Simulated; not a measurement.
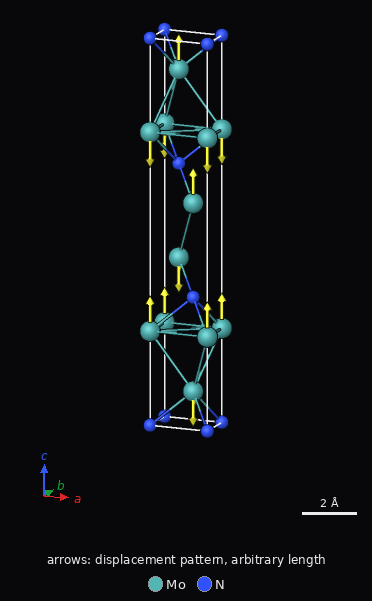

One vibrational mode of crystalline Mo$_{2}$N at the zone centre. Displacements are drawn as yellow arrows; their common scale and sign are arbitrary. The picture is a ball-and-stick view of the conventional cell (3 times the calculation's cell), seen slightly off an axis. Lengths and directions refer to the drawn axes.

Level of theory: DFT LDA, scalar-relativistic, plane waves, PAW. Set-up: plane-wave cutoff 420 eV; k-point mesh 18 × 18 × 18; occupations fermi dirac; smearing width 0.15 eV; no spin polarisation.

The frequencies depend somewhat on the k-mesh and the smearing.

Question: What mode is this, and where does it lie in the spectrum?

Answer: This is the A₁g mode at 9.4 THz, optical level 2 of 4, counted from below, Raman-active by symmetry. The N atoms stay at rest; all motion is along c; atoms of one kind move against one another, with no net shift of their sublattice.

Time and hardware: the LDA phonon run behind this needed 22 min of wall time on one thread of Arm Neoverse V2, with a peak memory of 2.5 GiB. The host was shared with other jobs. The program was a development build.
